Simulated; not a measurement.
# Run report: Y₂Mo₂O₇, band-structure calculation (part 2 of 2)

Continued. System: Y₂Mo₂O₇ (I4₁/a, 22 atoms in the cell). Method: DFT PBE+U, scalar-relativistic, plane waves, PAW, Ueff = 4.4 eV on Mo d, spin-polarised; cutoff 420 eV, 4×4×4 k-mesh, Gaussian smearing of 0.05 eV, collinear spins. The structure derives from an entry of the Crystallography Open Database.

Geometry of the input (Å; fractional positions):
```
0.0000  5.1726  5.1866
5.1866  0.0000  5.1866
5.1866  5.1726  0.0000
Y  0.1250  0.1250  0.1250
Y  0.6250  0.1250  0.1250
Y  0.1250  0.1250  0.6250
Y  0.1250  0.6250  0.1250
Mo 0.6250  0.6250  0.6250
Mo 0.1250  0.6250  0.6250
Mo 0.6250  0.6250  0.1250
Mo 0.6250  0.1250  0.6250
O  0.0000  0.0000  0.0000
O  0.2500  0.2500  0.2500
O  0.5239  0.9690  0.9579
O  0.7127  0.2873  0.7127
O  0.9579  0.5491  0.5239
O  0.2873  0.7127  0.2873
O  0.9627  0.5373  0.9627
O  0.7009  0.7261  0.2810
O  0.5373  0.9627  0.5373
O  0.2810  0.2921  0.7009
O  0.7261  0.2810  0.2921
O  0.9690  0.9579  0.5491
O  0.2921  0.7009  0.7261
O  0.5491  0.5239  0.9690
```

**Output, continued**
```
  k-point 1 ↑: bands = ["-51.0230", "-51.0157", "-51.0151", "-51.0149", "-30.2997", "-30.2597", "-30.2546", "-30.2538", "-25.3221", "-25.2973", "-25.2814", "-25.2780", "-25.2050", "-25.1914", "-25.1721", "-25.1668", "-24.9907", "-24.9529", "-24.9457", "-24.9438", "-11.4009", "-10.6175", "-10.5994", "-10.5928", "-10.5408", "-10.5367", "-10.3672", "-10.2749", "-10.2727", "-10.2155", "-10.1966", "-10.1965", "-7.2428", "-6.7652", "-6.6721", "-6.6293", "-6.4136", "-6.3541", "-6.2911", "-5.9478", "-5.8961", "-5.8888", "-5.8344", "-5.7967", "-5.7276", "-4.8219", "4.5060", "4.5896", "4.6803", "4.8390", "4.9868", "5.0303", "5.0438", "5.4519", "5.5473", "5.6061", "6.2411", "6.3955", "6.6230", "6.8569", "6.9419", "7.0136", "7.1120", "7.2609", "7.2897", "7.4330", "7.5166", "7.5331", "7.9105", "7.9357", "7.9437", "8.0344", "8.1502", "8.1712", "8.4862", "8.5281", "8.5785", "8.6869", "8.7157", "8.7609", "8.8534", "8.8885", "9.0606", "9.0940", "9.2003", "9.2216", "9.3447", "9.4026", "9.8596", "9.9283", "10.1125", "10.2413", "10.3960", "10.5988", "10.7235", "10.8776", "12.5100", "12.8764", "13.0340", "13.1533", "14.9404", "14.9885", "15.1651", "15.2913", "15.3082", "15.6030", "15.6921", "15.7386", "16.0386", "16.1643", "16.2060", "16.5200", "16.6160", "16.9611", "17.2279", "17.3345", "17.4412", "17.4760", "17.5576", "17.7058", "18.0549", "18.0813", "18.1778", "18.1962", "18.2845", "18.3718", "18.5564", "18.9262", "19.1455", "19.5100", "19.5853", "20.0516", "20.1102", "20.1749", "21.0339", "21.7567", "21.7900", "22.4805", "22.9667", "23.0036", "23.2497", "23.9672", "24.2036", "24.2761", "24.6811", "24.8307", "24.9175", "25.0887", "25.1217", "25.4462", "25.5977", "25.7000", "25.7838", "26.1815", "26.2919", "26.4795", "26.5492", "26.7887"]
  k-point 2 ↑: bands = ["-51.0212", "-51.0171", "-51.0153", "-51.0150", "-30.2912", "-30.2675", "-30.2549", "-30.2532", "-25.3173", "-25.2887", "-25.2882", "-25.2762", "-25.2004", "-25.1840", "-25.1837", "-25.1673", "-24.9851", "-24.9649", "-24.9476", "-24.9442", "-11.2626", "-10.6685", "-10.6097", "-10.6016", "-10.5526", "-10.4343", "-10.4132", "-10.4115", "-10.3894", "-10.2160", "-10.1978", "-10.1975", "-6.9363", "-6.8392", "-6.4915", "-6.4245", "-6.3509", "-6.2389", "-6.1311", "-6.0946", "-5.9971", "-5.9675", "-5.9541", "-5.9230", "-5.8038", "-5.0724", "4.5932", "4.7606", "4.9098", "5.1430", "5.2410", "5.2661", "5.4428", "5.5096", "5.6805", "5.9454", "6.0162", "6.2147", "6.3045", "6.3227", "6.5607", "6.8923", "7.0484", "7.0557", "7.1409", "7.2248", "7.2273", "7.4160", "7.7144", "7.8032", "7.8879", "7.9227", "8.1515", "8.2240", "8.2794", "8.3136", "8.3780", "8.6265", "8.6950", "8.7644", "8.9934", "9.0079", "9.0750", "9.1042", "9.2440", "9.2767", "9.2946", "9.3456", "9.9721", "10.0739", "10.3298", "10.4103", "10.5588", "10.6888", "10.9647", "11.0747", "12.7182", "12.8186", "13.0520", "13.2707", "15.2268", "15.3788", "15.4353", "15.4563", "15.5271", "15.6120", "15.6869", "15.7307", "15.7715", "15.8849", "16.6241", "16.6748", "16.7059", "16.7543", "16.8037", "17.0885", "17.1206", "17.2288", "17.5715", "17.6971", "17.8223", "17.9074", "18.0011", "18.0815", "18.2055", "18.3096", "18.8454", "18.9168", "19.0728", "19.5833", "19.5991", "20.0450", "20.6278", "20.7235", "21.3363", "21.4290", "21.5197", "22.2631", "22.6893", "23.2328", "23.3080", "23.6539", "23.9181", "23.9793", "24.7925", "24.8080", "25.4098", "25.6163", "25.6786", "25.7284", "26.0802", "26.1177", "26.2132", "26.2241", "26.2836", "26.5932", "26.6592", "26.7563"]
  k-point 13 ↓: bands = ["-49.7619", "-49.7619", "-49.7585", "-49.7585", "-30.2668", "-30.2668", "-30.2444", "-30.2444", "-24.2470", "-24.2470", "-24.2089", "-24.2089", "-23.9146", "-23.9146", "-23.8786", "-23.8786", "-23.1873", "-23.1873", "-23.1548", "-23.1548", "-10.9840", "-10.9840", "-10.5597", "-10.5597", "-10.4407", "-10.4407", "-10.3960", "-10.3960", "-10.3595", "-10.3595", "-10.1906", "-10.1906", "-6.6087", "-6.6087", "-6.4098", "-6.4098", "-6.2956", "-6.2956", "-6.0475", "-6.0475", "-5.9770", "-5.9770", "-5.9677", "-5.9677", "-5.5128", "-5.5128", "5.6221", "5.6221", "5.9601", "5.9601", "6.1374", "6.1374", "6.4150", "6.4150", "6.6234", "6.6234", "6.8019", "6.8019", "6.9283", "6.9283", "7.0029", "7.0029", "7.1488", "7.1488", "7.3667", "7.3667", "7.4153", "7.4153", "8.1184", "8.1184", "8.1497", "8.1497", "8.2626", "8.2626", "8.4535", "8.4535", "8.5787", "8.5787", "8.6982", "8.6982", "8.9428", "8.9428", "9.0607", "9.0607", "9.4223", "9.4223", "9.7823", "9.7823", "14.0129", "14.0129", "14.3054", "14.3054", "14.3102", "14.3102", "14.9824", "14.9824", "15.1706", "15.1706", "15.2055", "15.2055", "15.3296", "15.3296", "15.8288", "15.8288", "16.1941", "16.1941", "16.3929", "16.3929", "16.5255", "16.5255", "16.6278", "16.6278", "16.9719", "16.9719", "17.3252", "17.3252", "17.6254", "17.6254", "17.9202", "17.9202", "18.0671", "18.0671", "18.2530", "18.2530", "18.3374", "18.3374", "18.8673", "18.8673", "19.3306", "19.3306", "20.2628", "20.2628", "21.0931", "21.0931", "22.0779", "22.0779", "22.8456", "22.8456", "23.4815", "23.4815", "23.6267", "23.6267", "24.5043", "24.5043", "24.5443", "24.5443", "25.1492", "25.1492", "25.1673", "25.1673", "26.0571", "26.0571", "26.1282", "26.1282", "26.4328", "26.4328", "27.0177", "27.0177"]
Occupation matrices written to [file]
--- Löwdin populations: 22 sites ---
  site symbol       q [e]    m [muB]
     0      Y      9.8107     0.0280
     1      Y      9.8107     0.0280
     2      Y      9.8107     0.0280
     3      Y      9.8107     0.0280
     4     Mo     12.4786     1.9513
     5     Mo     12.4786     1.9513
     6     Mo     12.4786     1.9513
     7     Mo     12.4786     1.9513
     8      O      6.6892    -0.0010
     9      O      6.6892    -0.0010
    10      O      6.7239    -0.0010
    11      O      6.7252    -0.0032
    12      O      6.7239    -0.0010
    13      O      6.7252    -0.0032
    14      O      6.7252    -0.0032
    15      O      6.7239    -0.0010
    16      O      6.7252    -0.0032
    17      O      6.7239    -0.0010
    18      O      6.7239    -0.0010
    19      O      6.7239    -0.0010
    20      O      6.7239    -0.0010
    21      O      6.7239    -0.0010
  spilling = 0.004197 (of n_electrons = 184.000000)
--- Occupation matrices: 4 shells (run DFT+U table (all-electron-ortho-atomic); ε = 1.27e-3) ---
  Mo4 d_4D: site group Ci (-1)
  Mo4 d_4D up     Tr n = 3.0028  λ = 0.288 0.373 0.391 0.974 0.977  [z2 0.84 Ag(1.00) | xy 0.58 Ag(1.00) | yz 0.53 Ag(1.00) | x2-y2 0.91 Ag(1.00) | yz 0.40 Ag(1.00)]
  Mo4 d_4D dn     Tr n = 1.0809  λ = 0.117 0.136 0.182 0.311 0.334  [yz 0.37 Ag(1.00) | x2-y2 0.90 Ag(1.00) | z2 0.90 Ag(1.00) | xy 0.60 Ag(1.00) | yz 0.56 Ag(1.00)]
  Mo5 d_4D: site group Ci (-1)
  Mo5 d_4D up     Tr n = 3.0028  λ = 0.288 0.373 0.391 0.974 0.977  [x2-y2 0.73 Ag(1.00) | yz 0.58 Ag(1.00) | xy 0.53 Ag(1.00) | z2 0.80 Ag(1.00) | xy 0.40 Ag(1.00)]
  Mo5 d_4D dn     Tr n = 1.0809  λ = 0.117 0.136 0.182 0.311 0.334  [xy 0.37 Ag(1.00) | z2 0.78 Ag(1.00) | x2-y2 0.80 Ag(1.00) | yz 0.60 Ag(1.00) | xy 0.56 Ag(1.00)]
  Mo6 d_4D: site group Ci (-1)
  Mo6 d_4D up     Tr n = 3.0028  λ = 0.288 0.373 0.391 0.974 0.977  [x2-y2 0.73 Ag(1.00) | yz 0.58 Ag(1.00) | xy 0.53 Ag(1.00) | z2 0.80 Ag(1.00) | xy 0.40 Ag(1.00)]
  Mo6 d_4D dn     Tr n = 1.0809  λ = 0.117 0.136 0.182 0.311 0.334  [xy 0.37 Ag(1.00) | z2 0.78 Ag(1.00) | x2-y2 0.80 Ag(1.00) | yz 0.60 Ag(1.00) | xy 0.56 Ag(1.00)]
  Mo7 d_4D: site group Ci (-1)
  Mo7 d_4D up     Tr n = 3.0028  λ = 0.288 0.373 0.391 0.974 0.977  [z2 0.84 Ag(1.00) | xy 0.58 Ag(1.00) | yz 0.53 Ag(1.00) | x2-y2 0.91 Ag(1.00) | yz 0.40 Ag(1.00)]
  Mo7 d_4D dn     Tr n = 1.0809  λ = 0.117 0.136 0.182 0.311 0.334  [yz 0.37 Ag(1.00) | x2-y2 0.90 Ag(1.00) | z2 0.90 Ag(1.00) | xy 0.60 Ag(1.00) | yz 0.56 Ag(1.00)]
  Tr n, λ and their labels are of the run-group-symmetrised matrices; stabiliser: 8 of 16 elements of G0×{1,Θ} (closed), max defect 2.0e-15 at τ = 2.7e-4
```

**File populations.tsv**
```
# site	symbol	l	j	q_up	q_dn
# orbitals = lowdin
# n_electrons = 184.000000
# spilling = 0.004197
# projection_atom_Y: [Ar 3d10] 4s2 4p6 4d1 5s2
# projection_atom_Mo: [Ar 3d10] 4s2 4p6 4d5 5s1
# projection_atom_O: [He] 2s2 2p4
0	Y	0_4S	-	0.983506	0.983383
0	Y	0_5S	-	0.180913	0.168620
0	Y	1_4P	-	2.990158	2.990306
0	Y	2_4D	-	0.764790	0.749048
1	Y	0_4S	-	0.983506	0.983383
1	Y	0_5S	-	0.180913	0.168620
1	Y	1_4P	-	2.990158	2.990306
1	Y	2_4D	-	0.764790	0.749048
2	Y	0_4S	-	0.983506	0.983383
2	Y	0_5S	-	0.180913	0.168620
2	Y	1_4P	-	2.990158	2.990306
2	Y	2_4D	-	0.764790	0.749048
3	Y	0_4S	-	0.983506	0.983383
3	Y	0_5S	-	0.180913	0.168620
3	Y	1_4P	-	2.990158	2.990306
3	Y	2_4D	-	0.764790	0.749048
4	Mo	0_4S	-	0.983382	0.983251
4	Mo	0_5S	-	0.230088	0.201216
4	Mo	1_4P	-	2.993501	2.992958
4	Mo	2_4D	-	3.007981	1.086259
5	Mo	0_4S	-	0.983382	0.983251
5	Mo	0_5S	-	0.230088	0.201216
5	Mo	1_4P	-	2.993501	2.992958
5	Mo	2_4D	-	3.007981	1.086259
6	Mo	0_4S	-	0.983382	0.983251
6	Mo	0_5S	-	0.230088	0.201216
6	Mo	1_4P	-	2.993501	2.992958
6	Mo	2_4D	-	3.007981	1.086259
7	Mo	0_4S	-	0.983382	0.983251
7	Mo	0_5S	-	0.230088	0.201216
7	Mo	1_4P	-	2.993501	2.992958
7	Mo	2_4D	-	3.007981	1.086259
8	O	0_2S	-	0.844923	0.844813
8	O	1_2P	-	2.499185	2.500309
9	O	0_2S	-	0.844923	0.844813
9	O	1_2P	-	2.499185	2.500309
10	O	0_2S	-	0.868016	0.867975
10	O	1_2P	-	2.493415	2.494471
11	O	0_2S	-	0.867913	0.868033
11	O	1_2P	-	2.493080	2.496199
12	O	0_2S	-	0.868016	0.867975
12	O	1_2P	-	2.493415	2.494471
13	O	0_2S	-	0.867913	0.868033
13	O	1_2P	-	2.493080	2.496199
14	O	0_2S	-	0.867913	0.868033
14	O	1_2P	-	2.493080	2.496199
15	O	0_2S	-	0.868016	0.867975
15	O	1_2P	-	2.493415	2.494471
16	O	0_2S	-	0.867913	0.868033
16	O	1_2P	-	2.493080	2.496199
17	O	0_2S	-	0.868016	0.867975
17	O	1_2P	-	2.493415	2.494471
18	O	0_2S	-	0.868016	0.867975
18	O	1_2P	-	2.493415	2.494471
19	O	0_2S	-	0.868016	0.867975
19	O	1_2P	-	2.493415	2.494471
20	O	0_2S	-	0.868016	0.867975
20	O	1_2P	-	2.493415	2.494471
21	O	0_2S	-	0.868016	0.867975
21	O	1_2P	-	2.493415	2.494471
```

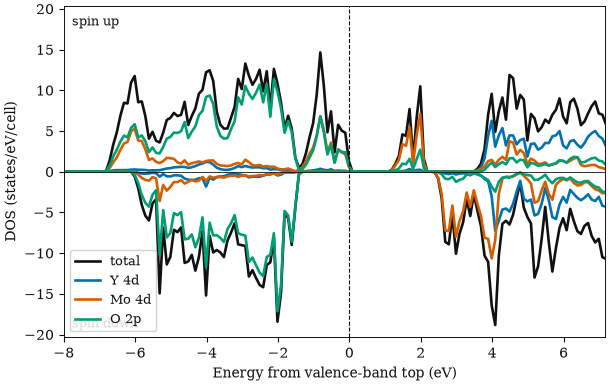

**Figure 1.** Density of states (projected on Löwdin-orthogonalised atomic shells), with energies from the valence-band top. There is a gap of 1.17 eV on the k-point mesh.

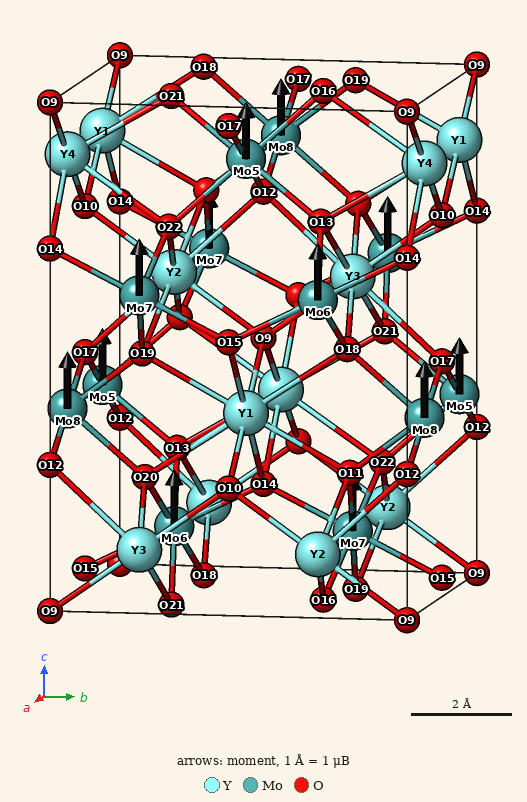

**Figure 2.** Magnetic moments of the sites as black arrows (ball-and-stick view of the cell 2 times as large as that of the calculation, set on its symmetry axes, seen slightly off an axis; atoms are numbered from 1 in the order of the input); small moments hardly show. The run is collinear, so the axis drawn is arbitrary. Site moments: all 4 Mo atoms (1.16 μB). They are counted near the atoms and needn't add up to the moment of the cell.

**Results in brief**

```csv
quantity,value
outcome,converged
space group (tolerance 0.01 Å),I4₁/a (88)
electrons treated,184
free energy,−43170.6600 eV
Fermi energy,11.785 eV
gap on the k-point mesh,1.17 eV
gap on the band path,1.15 eV
net moment of the cell,8.00 μB
integrated absolute moment,8.44 μB
pressure,0.02 GPa
largest force (length of the vector),0.010 eV/Å
hardware,"8 threads of Arm Neoverse N1, 60 GiB of memory available, shared host"
wall time,2.8 min (CPU time 21 min)
peak memory,6 GiB
```

Warnings of the run: the state was not tested for a lower one.
